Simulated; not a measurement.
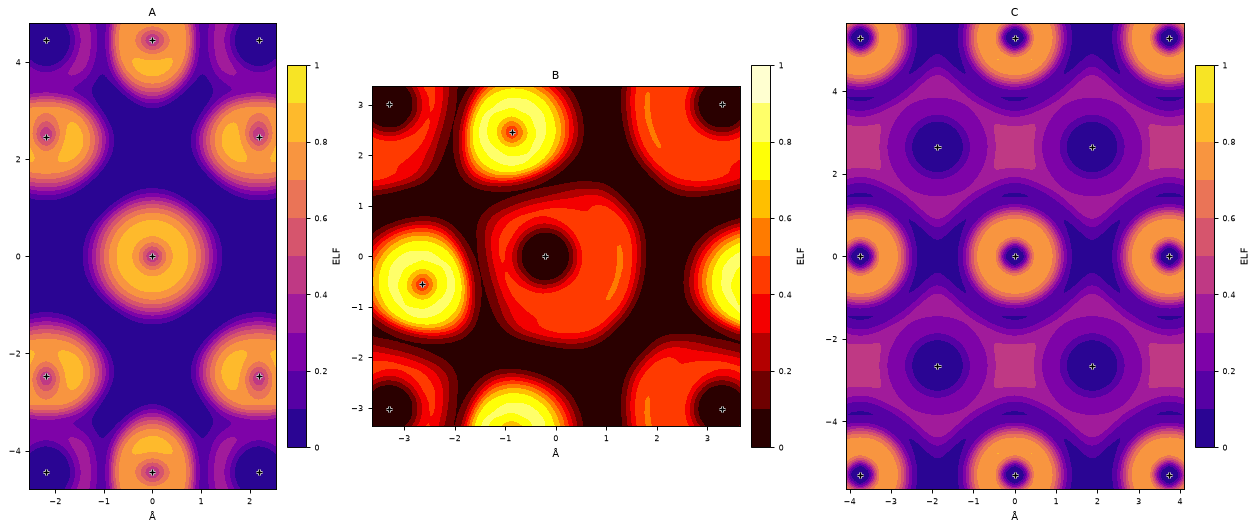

The electron localisation function of 3 systems, each on a plane through atoms (crosses mark nuclei in the plane).

Method: DFT PBE, scalar-relativistic, plane waves, PAW.

System 1: TlF, the (001) plane of the conventional cell. Space group Pbcm.

```yaml
crystal:
  lattice:
    - [6.58907, 0.00000, 0.00000]
    - [0.00000, 6.02822, 0.00000]
    - [0.00000, 0.00000, 5.18580]
  atoms:
    - { symbol: Tl, position: [0.23376, 0.99660, 0.25000] }
    - { symbol: Tl, position: [0.76624, 0.00340, 0.75000] }
    - { symbol: Tl, position: [0.23376, 0.50340, 0.75000] }
    - { symbol: Tl, position: [0.76624, 0.49660, 0.25000] }
    - { symbol: F, position: [0.86485, 0.08864, 0.25000] }
    - { symbol: F, position: [0.13515, 0.91136, 0.75000] }
    - { symbol: F, position: [0.86485, 0.41136, 0.75000] }
    - { symbol: F, position: [0.13515, 0.58864, 0.25000] }
```

System 2: EuZn, the (101) plane of the conventional cell. Space group Pm-3m; a generated structure, not necessarily the stable one; built by placing these elements on a known structure type; no Hubbard U on the f states and no spin–orbit coupling; spin-polarised.

System 3: PbF4, the (100) plane of the conventional cell. Space group I4/mmm; a generated structure, not necessarily the stable one.

Which map belongs to which system?

Panel A is system 3, PbF4: the plane holds Pb and F. Pb–F (1.99 Å): the ELF peaks at about 0.70 in the valence shell of F, 0.5 Å from its nucleus, and drops to about 0.25 between the two atoms: no localised pair shows between them. Panel B is system 1, TlF: the plane holds Tl and F. Tl–F (2.49 Å): the ELF is about 0.10 at the midpoint; no localised pair shows between them. Panel C is system 2, EuZn: the plane holds Eu and Zn. Eu–Zn (3.24 Å): the ELF is about 0.15 at the midpoint: no shared electron pair shows on this line.

Timing: 3 timed runs behind this (PBE cell relaxation; inputs of 2 to 8 atoms) took 9.4 s to 3 min of wall time each, on 2 to 4 threads of various Arm Neoverse processors. Launch command of the longest: `dft run input.yaml --threads 2 --pin off --max-ram 5632MiB --backend cpu --events-out ev --progress --plain --runs-dir out`. The hosts were shared with other jobs. The program was a development build.
